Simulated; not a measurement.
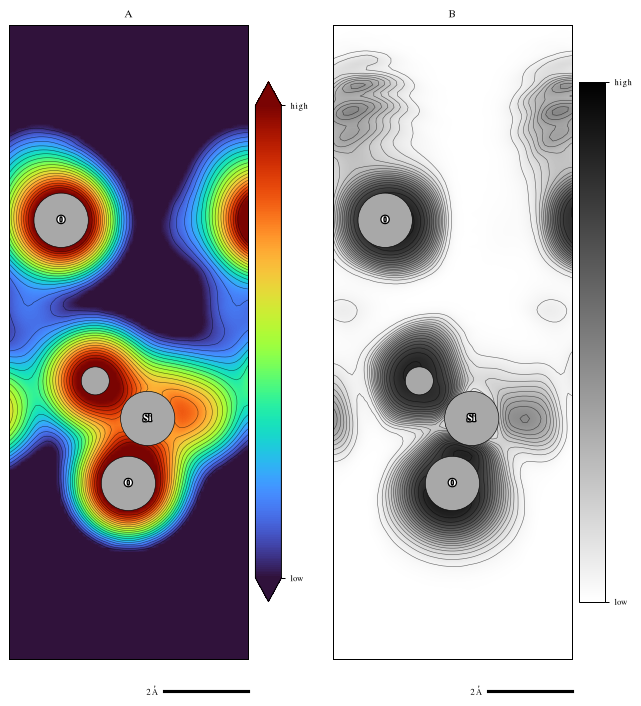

SiO₂ (slab): 2 fields on the (010) plane of the calculation cell, a cut from vacuum to vacuum, with unlabelled colour scales. Grey discs cover the atomic cores.

Relaxed with some atoms held in place (force components of up to 1.9 eV/Å remain on those).

Method: DFT PBE, scalar-relativistic, plane waves, PAW.

Q: Which field does each panel show? The fields are: electron localisation function and valence pseudo-density.

A: Panel A: valence pseudo-density. Panel B: electron localisation function. From the grid: Si–O (1.63 Å): the density is about 1.3 e/Å³ at the midpoint; the ELF peaks at about 0.85 between the atoms.

A run of the PBE relaxation behind this (12 atoms in its input) took 7.8 min of wall time on 2 threads of Arm Neoverse V2, with a peak memory of 0.91 GiB. The host was shared, so the time is rough. The program was a development build.
